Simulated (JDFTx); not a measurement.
Geometry relaxation of SnS (part 3 of 3)

The same run, continued: SnS (Cmcm, 4 atoms in the cell); Kohn-Sham DFT of a periodic cell, PBEsol, PseudoDojo-SR-PBEsol-0.4.1-standard, no spin polarisation (JDFTx 1.7.0 (patched build)); cutoff 979.61 eV, 3×3×3 k-mesh, fermi-dirac of 0.05 eV. The structure derives from an entry of the Crystallography Open Database.

Geometry of the input (Å; fractional positions):
```
2.0740  -5.7400  0.0000
2.0740  5.7400  0.0000
0.0000  0.0000  4.1770
Sn 0.1200  0.8800  0.7500
Sn 0.8800  0.1200  0.2500
S  0.3490  0.6510  0.7500
S  0.6510  0.3490  0.2500
```

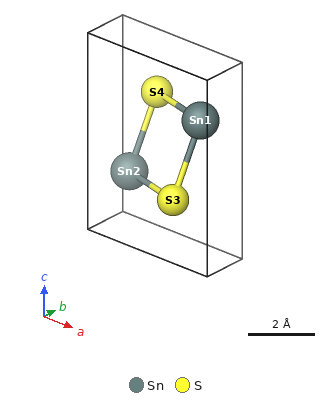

Figure 1. The geometry at step 5 of the log (ball-and-stick view of the reduced cell, seen slightly off an axis; atoms are numbered from 1 in the order of the input).

### Output, continued
```
-------- Electronic minimization -----------
Will mix electronic density at each iteration.
	FillingsUpdate:  mu: +0.345629617  nElectrons: 40.000000
	FillingsUpdate:  mu: +0.346876803  nElectrons: 40.000000
SCF: Cycle:  0   F: -156.010404738688692   dF: -3.638e-05   |Residual|: 1.112e-03   |deigs|: 8.169e-06
	FillingsUpdate:  mu: +0.346885698  nElectrons: 40.000000
SCF: Cycle:  1   F: -156.010406942323300   dF: -2.204e-06   |Residual|: 5.213e-04   |deigs|: 8.708e-05
	FillingsUpdate:  mu: +0.346876956  nElectrons: 40.000000
[... 5 further cycles ...]
SCF: Cycle:  7   F: -156.010407362398752   dF: -9.367e-10   |Residual|: 2.838e-06   |deigs|: 1.057e-07
	FillingsUpdate:  mu: +0.346868001  nElectrons: 40.000000
SCF: Cycle:  8   F: -156.010407362625699   dF: -2.269e-10   |Residual|: 1.188e-06   |deigs|: 1.289e-07
SCF: Converged (|Delta E|<1.000000e-09 for 2 iters).

Setting wave functions to eigenvectors of Hamiltonian
# Lattice vectors:
R =
[      3.78023      3.78023            0  ]
[     -10.8052      10.8052            0  ]
[            0            0      7.68634  ]
unit cell volume = 627.917

# Strain tensor in Cartesian coordinates:
[   -0.0354818            0            0  ]
[            0  -0.00385238            0  ]
[            0            0   -0.0262298  ]

# Stress tensor in Cartesian coordinates [Eh/a0^3]:
[  6.56221e-07            0            0  ]
[            0 -3.28991e-06            0  ]
[            0            0 -6.71699e-07  ]

# Ionic positions in lattice coordinates:
ion Sn   0.129359783183155   0.870640216816845   0.750000000000000 1
ion Sn   0.870640216816845   0.129359783183155   0.250000000000000 1
ion S   0.359787195493832   0.640212804506168   0.750000000000000 1
ion S   0.640212804506168   0.359787195493832   0.250000000000000 1

# Forces in Cartesian coordinates:
force Sn   0.000000000000000   0.000220280242627   0.000000000000000 1
force Sn  -0.000000000000000  -0.000220280242627  -0.000000000000000 1
force S  -0.000000000000000  -0.000299329594290   0.000000000000000 1
force S   0.000000000000000   0.000299329594290   0.000000000000000 1

# Energy components:
   Eewald =     -115.0029491982142247
       EH =       39.0286604110622974
     Eloc =     -113.6749908892744401
      Enl =      -41.3895264584133713
      Exc =      -49.9157721101540588
 Exc_core =       23.3546720106257126
       KE =      101.5895003039078972
-------------------------------------
     Etot =     -156.0104059304601662
       TS =        0.0000014321655348
-------------------------------------
        F =     -156.0104073626256991

LatticeMinimize: Iter:   6  F: -156.010407362625699  |grad|_K:  5.800e-04  alpha:  1.000e+00  linmin: -1.617e-01

#--- Lowdin population analysis ---
# oxidation-state Sn +0.405 +0.405
# oxidation-state S -0.330 -0.330

-------- Electronic minimization -----------
Will mix electronic density at each iteration.
	FillingsUpdate:  mu: +0.346868001  nElectrons: 40.000000
	FillingsUpdate:  mu: +0.346972275  nElectrons: 40.000000
SCF: Cycle:  0   F: -156.010408594160026   dF: -3.551e-06   |Residual|: 4.182e-04   |deigs|: 8.290e-07
	FillingsUpdate:  mu: +0.346973063  nElectrons: 40.000000
SCF: Cycle:  1   F: -156.010409109181921   dF: -5.150e-07   |Residual|: 1.913e-04   |deigs|: 1.340e-05
	FillingsUpdate:  mu: +0.346971467  nElectrons: 40.000000
[... 4 further cycles ...]
SCF: Cycle:  6   F: -156.010409209815862   dF: -4.582e-10   |Residual|: 1.013e-06   |deigs|: 7.789e-08
	FillingsUpdate:  mu: +0.346969731  nElectrons: 40.000000
SCF: Cycle:  7   F: -156.010409209989689   dF: -1.738e-10   |Residual|: 1.149e-06   |deigs|: 2.727e-08
SCF: Converged (|Delta E|<1.000000e-09 for 2 iters).

Setting wave functions to eigenvectors of Hamiltonian
# Lattice vectors:
R =
[        3.779        3.779            0  ]
[      -10.807       10.807            0  ]
[            0            0      7.68627  ]
unit cell volume = 627.812

# Strain tensor in Cartesian coordinates:
[   -0.0357959            0            0  ]
[            0  -0.00368601            0  ]
[            0            0    -0.026239  ]

# Stress tensor in Cartesian coordinates [Eh/a0^3]:
[  1.23935e-07            0            0  ]
[            0 -6.05862e-07            0  ]
[            0            0 -9.26434e-07  ]

# Ionic positions in lattice coordinates:
ion Sn   0.129347014847118   0.870652985152882   0.750000000000000 1
ion Sn   0.870652985152882   0.129347014847118   0.250000000000000 1
ion S   0.359979035848134   0.640020964151865   0.750000000000000 1
ion S   0.640020964151866   0.359979035848134   0.250000000000000 1

# Forces in Cartesian coordinates:
force Sn   0.000000000000000   0.000023949662364   0.000000000000000 1
force Sn  -0.000000000000000  -0.000023949662364  -0.000000000000000 1
force S  -0.000000000000000  -0.000062556531026   0.000000000000000 1
force S   0.000000000000000   0.000062556531026  -0.000000000000000 1

# Energy components:
   Eewald =     -115.0216473731575491
       EH =       39.0138130997682069
     Eloc =     -113.6408776941575383
      Enl =      -41.3895617451033360
      Exc =      -49.9154858088270075
 Exc_core =       23.3546720111692210
       KE =      101.5886797563521782
-------------------------------------
     Etot =     -156.0104077539558034
       TS =        0.0000014560338730
-------------------------------------
        F =     -156.0104092099896889

LatticeMinimize: Iter:   7  F: -156.010409209989689  |grad|_K:  1.239e-04  alpha:  1.000e+00  linmin: -1.481e-01

#--- Lowdin population analysis ---
# oxidation-state Sn +0.405 +0.405
# oxidation-state S -0.330 -0.330

-------- Electronic minimization -----------
Will mix electronic density at each iteration.
	FillingsUpdate:  mu: +0.346969731  nElectrons: 40.000000
	FillingsUpdate:  mu: +0.346955221  nElectrons: 40.000000
SCF: Cycle:  0   F: -156.010409295767431   dF: -3.620e-07   |Residual|: 1.148e-04   |deigs|: 9.706e-08
	FillingsUpdate:  mu: +0.346957114  nElectrons: 40.000000
SCF: Cycle:  1   F: -156.010409344498640   dF: -4.873e-08   |Residual|: 4.726e-05   |deigs|: 6.471e-06
	FillingsUpdate:  mu: +0.346957090  nElectrons: 40.000000
[... 2 further cycles ...]
SCF: Cycle:  4   F: -156.010409353928225   dF: -4.300e-10   |Residual|: 2.906e-06   |deigs|: 2.309e-07
	FillingsUpdate:  mu: +0.346956500  nElectrons: 40.000000
SCF: Cycle:  5   F: -156.010409354069850   dF: -1.416e-10   |Residual|: 1.611e-06   |deigs|: 9.505e-08
SCF: Converged (|Delta E|<1.000000e-09 for 2 iters).

Setting wave functions to eigenvectors of Hamiltonian
# Lattice vectors:
R =
[      3.77868      3.77868            0  ]
[     -10.8075      10.8075            0  ]
[            0            0      7.68701  ]
unit cell volume = 627.847

# Strain tensor in Cartesian coordinates:
[   -0.0358768            0            0  ]
[            0   -0.0036421            0  ]
[            0            0   -0.0261458  ]

# Stress tensor in Cartesian coordinates [Eh/a0^3]:
[  1.26908e-07            0            0  ]
[            0 -1.28325e-08            0  ]
[            0            0 -7.01881e-07  ]

# Ionic positions in lattice coordinates:
ion Sn   0.129365463354602   0.870634536645398   0.750000000000000 1
ion Sn   0.870634536645398   0.129365463354602   0.250000000000000 1
ion S   0.360038741138439   0.639961258861561   0.750000000000000 1
ion S   0.639961258861561   0.360038741138439   0.250000000000000 1

# Forces in Cartesian coordinates:
force Sn  -0.000000000000000  -0.000004050768051   0.000000000000000 1
force Sn  -0.000000000000000   0.000004050768051   0.000000000000000 1
force S  -0.000000000000000  -0.000007241899269  -0.000000000000000 1
force S  -0.000000000000000   0.000007241899269  -0.000000000000000 1

# Energy components:
   Eewald =     -115.0217999217004348
       EH =       39.0127850048843996
     Eloc =     -113.6394679995728012
      Enl =      -41.3895556475937099
      Exc =      -49.9153295467530285
 Exc_core =       23.3546720095347844
       KE =      101.5882881967524440
-------------------------------------
     Etot =     -156.0104079044483569
       TS =        0.0000014496214852
-------------------------------------
        F =     -156.0104093540698500

LatticeMinimize: Iter:   8  F: -156.010409354069850  |grad|_K:  5.249e-05  alpha:  1.000e+00  linmin: -8.289e-02

#--- Lowdin population analysis ---
# oxidation-state Sn +0.405 +0.405
# oxidation-state S -0.330 -0.330

-------- Electronic minimization -----------
Will mix electronic density at each iteration.
	FillingsUpdate:  mu: +0.346956500  nElectrons: 40.000000
	FillingsUpdate:  mu: +0.346921453  nElectrons: 40.000000
SCF: Cycle:  0   F: -156.010409379541471   dF: -2.982e-08   |Residual|: 3.739e-05   |deigs|: 1.722e-08
	FillingsUpdate:  mu: +0.346922286  nElectrons: 40.000000
SCF: Cycle:  1   F: -156.010409392725336   dF: -1.318e-08   |Residual|: 1.783e-05   |deigs|: 2.107e-06
	FillingsUpdate:  mu: +0.346922652  nElectrons: 40.000000
SCF: Cycle:  2   F: -156.010409395472408   dF: -2.747e-09   |Residual|: 7.134e-06   |deigs|: 1.490e-06
	FillingsUpdate:  mu: +0.346922543  nElectrons: 40.000000
SCF: Cycle:  3   F: -156.010409395675424   dF: -2.030e-10   |Residual|: 3.038e-06   |deigs|: 3.226e-07
	FillingsUpdate:  mu: +0.346922559  nElectrons: 40.000000
SCF: Cycle:  4   F: -156.010409395768733   dF: -9.331e-11   |Residual|: 1.327e-06   |deigs|: 3.114e-07
SCF: Converged (|Delta E|<1.000000e-09 for 2 iters).

Setting wave functions to eigenvectors of Hamiltonian
# Lattice vectors:
R =
[      3.77858      3.77858            0  ]
[     -10.8076      10.8076            0  ]
[            0            0       7.6878  ]
unit cell volume = 627.896

# Strain tensor in Cartesian coordinates:
[   -0.0359035            0            0  ]
[            0   -0.0036386            0  ]
[            0            0   -0.0260453  ]

# Stress tensor in Cartesian coordinates [Eh/a0^3]:
[  2.31501e-07            0            0  ]
[            0   7.3492e-08            0  ]
[            0            0 -4.14237e-07  ]

# Ionic positions in lattice coordinates:
ion Sn   0.129373981485487   0.870626018514513   0.750000000000000 1
ion Sn   0.870626018514513   0.129373981485487   0.250000000000000 1
ion S   0.360050714039347   0.639949285960653   0.750000000000000 1
ion S   0.639949285960653   0.360050714039347   0.250000000000000 1

# Forces in Cartesian coordinates:
force Sn  -0.000000000000001  -0.000003427988548   0.000000000000000 1
force Sn  -0.000000000000000   0.000003427988548  -0.000000000000000 1
force S   0.000000000000000   0.000002121105786  -0.000000000000000 1
force S   0.000000000000000  -0.000002121105786   0.000000000000000 1

# Energy components:
   Eewald =     -115.0190226350291312
       EH =       39.0140859298840041
     Eloc =     -113.6434242144513860
      Enl =      -41.3895708611861153
      Exc =      -49.9152327808276439
 Exc_core =       23.3546720095675013
       KE =      101.5880845979258567
-------------------------------------
     Etot =     -156.0104079541169426
       TS =        0.0000014416517997
-------------------------------------
        F =     -156.0104093957687326

LatticeMinimize: Iter:   9  F: -156.010409395768733  |grad|_K:  3.491e-05  alpha:  1.000e+00  linmin: -2.218e-01
LatticeMinimize: Converged (|Delta F|<1.000000e-06 for 2 iters).

#--- Lowdin population analysis ---
# oxidation-state Sn +0.405 +0.405
# oxidation-state S -0.330 -0.330

Dumping 'run.eigStats' ...
	eMin: -0.453720 at state 0 ( [ +0.000000 +0.000000 +0.000000 ] spin 0 )
	HOMO: +0.330387 at state 7 ( [ +0.333333 -0.333333 +0.333333 ] spin 0 )
	mu  : +0.346923
	LUMO: +0.364525 at state 5 ( [ +0.333333 +0.333333 +0.333333 ] spin 0 )
	eMax: +0.591625 at state 2 ( [ +0.000000 +0.333333 +0.000000 ] spin 0 )
	HOMO-LUMO gap: +0.034138
	Optical gap  : +0.034745 at state 7 ( [ +0.333333 -0.333333 +0.333333 ] spin 0 )
Done!
```

### Trajectory as extended XYZ (Å, eV, eV/Å), 10 frames, from step=0 to step=9
```
4
Lattice="2.0740 -5.7400 0.0000 2.0740 5.7400 0.0000 0.0000 0.0000 4.1770" Properties=species:S:1:pos:R:3:forces:R:3 step=0 energy=-4245.09170
Sn    2.0740    4.3624    3.1328    0.0000  -0.4911   0.0000
Sn    2.0740   -4.3624    1.0443    0.0000   0.4911   0.0000
S     2.0740    1.7335    3.1328    0.0000  -0.1251   0.0000
S     2.0740   -1.7335    1.0443    0.0000   0.1251   0.0000
4
Lattice="2.0646 -5.7277 0.0000 2.0646 5.7277 0.0000 0.0000 0.0000 4.1597" Properties=species:S:1:pos:R:3:forces:R:3 step=1 energy=-4245.13281
Sn    2.0646    4.3379    3.1197    0.0000  -0.3520   0.0000
Sn    2.0646   -4.3379    1.0399    0.0000   0.3520   0.0000
S     2.0646    1.7259    3.1197    0.0000  -0.1853   0.0000
S     2.0646   -1.7259    1.0399    0.0000   0.1853   0.0000
4
Lattice="2.0306 -5.7086 0.0000 2.0306 5.7086 0.0000 0.0000 0.0000 4.0971" Properties=species:S:1:pos:R:3:forces:R:3 step=2 energy=-4245.22332
Sn    2.0306    4.2870    3.0729    0.0000  -0.0934   0.0000
Sn    2.0306   -4.2870    1.0243    0.0000   0.0934   0.0000
S     2.0306    1.6852    3.0729    0.0000  -0.2094   0.0000
S     2.0306   -1.6852    1.0243    0.0000   0.2094   0.0000
4
Lattice="2.0034 -5.7143 0.0000 2.0034 5.7143 0.0000 0.0000 0.0000 4.0511" Properties=species:S:1:pos:R:3:forces:R:3 step=3 energy=-4245.25409
Sn    2.0034    4.2717    3.0384    0.0000  -0.1001   0.0000
Sn    2.0034   -4.2717    1.0128    0.0000   0.1001   0.0000
S     2.0034    1.6339    3.0384    0.0000  -0.0440   0.0000
S     2.0034   -1.6339    1.0128    0.0000   0.0440   0.0000
4
Lattice="2.0083 -5.7213 0.0000 2.0083 5.7213 0.0000 0.0000 0.0000 4.0709" Properties=species:S:1:pos:R:3:forces:R:3 step=4 energy=-4245.25654
Sn    2.0083    4.2622    3.0532    0.0000  -0.0948   0.0000
Sn    2.0083   -4.2622    1.0177    0.0000   0.0948   0.0000
S     2.0083    1.6193    3.0532    0.0000   0.0006   0.0000
S     2.0083   -1.6193    1.0177    0.0000  -0.0006   0.0000
4
Lattice="2.0031 -5.7164 0.0000 2.0031 5.7164 0.0000 0.0000 0.0000 4.0708" Properties=species:S:1:pos:R:3:forces:R:3 step=5 energy=-4245.25905
Sn    2.0031    4.2393    3.0531    0.0000   0.0182   0.0000
Sn    2.0031   -4.2393    1.0177    0.0000  -0.0182   0.0000
S     2.0031    1.6092    3.0531    0.0000  -0.0381   0.0000
S     2.0031   -1.6092    1.0177    0.0000   0.0381   0.0000
4
Lattice="2.0004 -5.7179 0.0000 2.0004 5.7179 0.0000 0.0000 0.0000 4.0674" Properties=species:S:1:pos:R:3:forces:R:3 step=6 energy=-4245.25945
Sn    2.0004    4.2385    3.0506    0.0000   0.0113   0.0000
Sn    2.0004   -4.2385    1.0169    0.0000  -0.0113   0.0000
S     2.0004    1.6034    3.0506    0.0000  -0.0154   0.0000
S     2.0004   -1.6034    1.0169    0.0000   0.0154   0.0000
4
Lattice="1.9998 -5.7188 0.0000 1.9998 5.7188 0.0000 0.0000 0.0000 4.0674" Properties=species:S:1:pos:R:3:forces:R:3 step=7 energy=-4245.25950
Sn    1.9998    4.2394    3.0505    0.0000   0.0012   0.0000
Sn    1.9998   -4.2394    1.0168    0.0000  -0.0012   0.0000
S     1.9998    1.6015    3.0505    0.0000  -0.0032   0.0000
S     1.9998   -1.6015    1.0168    0.0000   0.0032   0.0000
4
Lattice="1.9996 -5.7191 0.0000 1.9996 5.7191 0.0000 0.0000 0.0000 4.0678" Properties=species:S:1:pos:R:3:forces:R:3 step=8 energy=-4245.25951
Sn    1.9996    4.2394    3.0508    0.0000  -0.0002   0.0000
Sn    1.9996   -4.2394    1.0169    0.0000   0.0002   0.0000
S     1.9996    1.6009    3.0508    0.0000  -0.0004   0.0000
S     1.9996   -1.6009    1.0169    0.0000   0.0004   0.0000
4
Lattice="1.9995 -5.7191 0.0000 1.9995 5.7191 0.0000 0.0000 0.0000 4.0682" Properties=species:S:1:pos:R:3:forces:R:3 step=9 energy=-4245.25951
Sn    1.9995    4.2393    3.0512    0.0000  -0.0002   0.0000
Sn    1.9995   -4.2393    1.0171    0.0000   0.0002   0.0000
S     1.9995    1.6008    3.0512    0.0000   0.0001   0.0000
S     1.9995   -1.6008    1.0171    0.0000  -0.0001   0.0000
```

### Key numbers

| quantity | value |
| --- | --- |
| outcome | converged |
| space group (tolerance 0.01 Å) | Cmcm (63) |
| electrons treated | 40 |
| free energy | −4245.2595 eV |
| gap on the k-point mesh | 0.93 eV |
| pressure | 0.00 GPa |
| final volume | 93.05 Å³ |
| largest force (length of the vector) at the end | under 0.001 eV/Å |
| final cell | a = 6.059 Å, b = 6.059 Å, c = 4.068 Å, α = 90.00°, β = 90.00°, γ = 141.46° |
| hardware | 1 thread of Arm Neoverse V1, 24 GiB of memory available, shared host |

### Remarks

Points of doubt noted for this run: coarse mesh.
